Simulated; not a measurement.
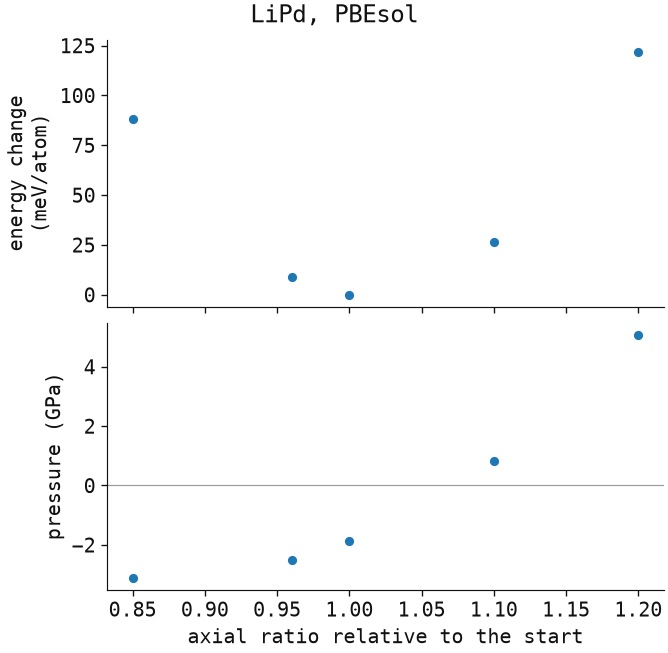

Plotted: energy change and pressure against relative axial ratio for LiPd, space group P-6m2 (No. 187).

Starting cell:
```yaml
crystal:
  lattice:
    - [2.76700, 0.00000, 0.00000]
    - [-1.38350, 2.39629, 0.00000]
    - [0.00000, 0.00000, 4.14900]
  atoms:
    - { symbol: Li, position: [0.66667, 0.33333, 0.00000] }
    - { symbol: Pd, position: [0.00000, 0.00000, 0.50000] }
```

Method: deformation of a crystal at fixed volume, lengths along the axis scaled against those across it, fractional coordinates fixed, by plane-wave density functional theory with PAW datasets, free energies less that of the undisturbed cell, pressure positive in compression; scalar-relativistic. Level: PBEsol, no spin polarisation.

```csv
setting,value
wave cutoff,420 eV
k mesh,21×21×14
occupations,Gaussian
smearing width,0.15 eV
k shift,"(0, 0, 0) (mesh steps)"
start,as given
path,axial
axis direction,"(0, 0, 1) (Cartesian unit vector)"
```

The point at relative axial ratio 0.92 is left out of the plot. What does the calculation give there?

| axial ratio relative to the start | energy change (meV/atom) | pressure (GPa) |
| --- | --- | --- |
| 0.92 | 29 | −2.915 |

Caveats: reference crystal is not relaxed; the atomic fractions, and in a volume scan the shape, are frozen while scaling, which makes layered, chain and framework solids too stiff.

Run times: 6 of the runs behind this (PBEsol single point; inputs of 2 atoms) needed 12 to 15 s of wall time each (median 13 s), on one thread (processor not recorded). The program was a development build.
